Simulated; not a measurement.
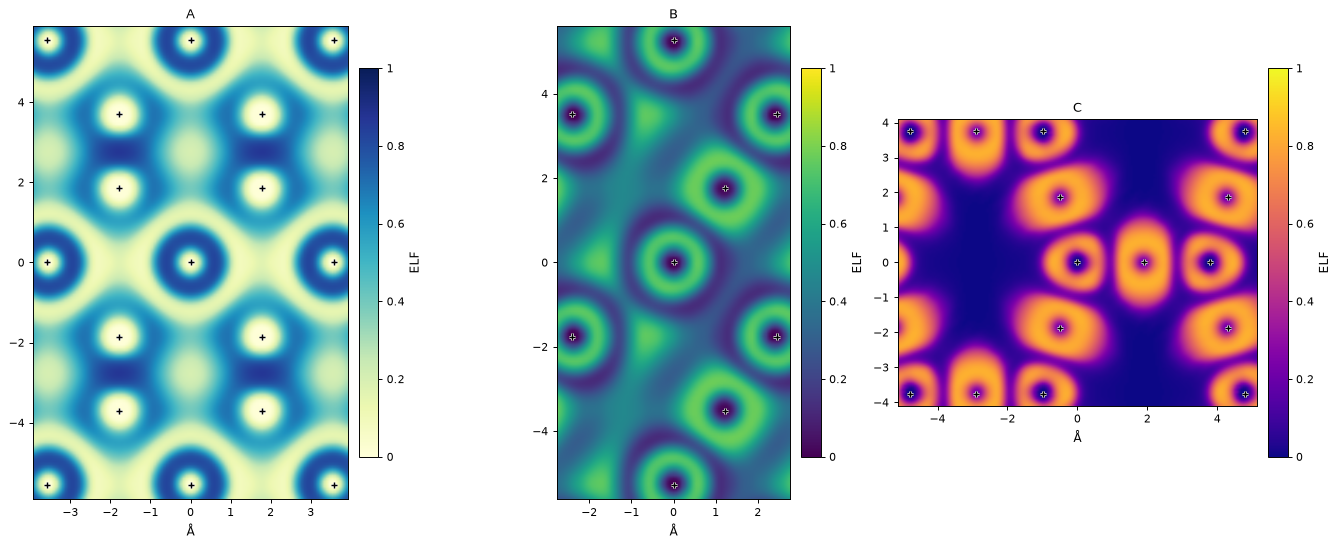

The ELF of 3 systems, each on a plane through atoms (crosses mark nuclei in the plane).

Computed with Kohn-Sham DFT of a periodic cell, PBEsol, built-in PAW.

System 1: Ta₂C, the (110) plane of the conventional cell. Space group P-3m1; not relaxed (largest force 0.6 eV/Å); computed pressure about 16 GPa in this cell.

```yaml
crystal:
  lattice:
    - [3.04250, 0.00000, 0.00000]
    - [-1.52125, 2.63488, 0.00000]
    - [0.00000, 0.00000, 4.84542]
  atoms:
    - { symbol: Ta, position: [0.66667, 0.33333, 0.74799] }
    - { symbol: Ta, position: [0.33333, 0.66667, 0.25201] }
    - { symbol: C, position: [0.00000, 0.00000, 0.00000] }
```

System 2: Ta₂O₅, the (11̄0) plane of the conventional cell. Space group I4/mmm; a structure from a database of computed crystals, not necessarily the ambient phase; computed pressure about −4 GPa in this cell.

```cif
data_structure
_symmetry_space_group_name_H-M 'P 1'
_symmetry_Int_Tables_number 1
_cell_length_a 5.3035
_cell_length_b 5.3035
_cell_length_c 9.5870
_cell_angle_alpha 90.000
_cell_angle_beta 90.000
_cell_angle_gamma 90.000
_cell_volume 269.65
loop_
_atom_site_label
_atom_site_type_symbol
_atom_site_fract_x
_atom_site_fract_y
_atom_site_fract_z
_atom_site_occupancy
Ta1 Ta 0.00000 0.00000 0.80191 1
Ta2 Ta 0.50000 0.50000 0.30191 1
Ta3 Ta 0.00000 0.00000 0.19809 1
Ta4 Ta 0.50000 0.50000 0.69809 1
O1 O 0.25000 0.25000 0.25000 1
O2 O 0.75000 0.75000 0.75000 1
O3 O 0.25000 0.25000 0.75000 1
O4 O 0.75000 0.75000 0.25000 1
O5 O 0.25000 0.75000 0.25000 1
O6 O 0.75000 0.25000 0.75000 1
O7 O 0.75000 0.25000 0.25000 1
O8 O 0.25000 0.75000 0.75000 1
O9 O 0.00000 0.00000 0.00000 1
O10 O 0.50000 0.50000 0.50000 1
```

System 3: ZrB₂, the (110) plane of the conventional cell. Space group P6/mmm; computed pressure about −13 GPa in this cell.

```
Zr B
1.0
     3.21172    0.00000    0.00000
    -1.60586    2.78143    0.00000
     0.00000    0.00000    3.57949
Zr B
1 2
Direct
  0.00000 0.00000 0.00000
  0.66667 0.33333 0.50000
  0.33333 0.66667 0.50000
```

Q: Which map belongs to which system?

A: Panel A is system 3, ZrB₂: the plane holds Zr and B. B–B (1.85 Å): the ELF peaks at about 0.85 between the atoms. Panel B is system 1, Ta₂C: the plane holds Ta and C. Ta–C (2.14 Å): the ELF peaks at about 0.75 in the valence shell of C, 0.7 Å from its nucleus, and is about 0.25 at the midpoint. Panel C is system 2, Ta₂O₅: the plane holds Ta and O. Ta–O (1.90 Å): the ELF peaks at about 0.80 in the valence shell of O, 0.6 Å from its nucleus, and drops to about 0.25 between the two atoms: no localised pair shows between them.

Wall-clock times: PBEsol single point (2 runs, 3 atoms), 2.7 to 5.7 s each on one thread of Intel Xeon at 2.3 GHz; PBEsol band structure (7 atoms), 12 s on 4 threads of Arm Neoverse V1. Launch command of the longest: `dft run input.yaml --threads 4 --pin off --max-ram 11264MiB --backend cpu --events-out ev --progress --plain --runs-dir out`. Each time covers all that its run computed. The hosts were shared, and the program was a development build.
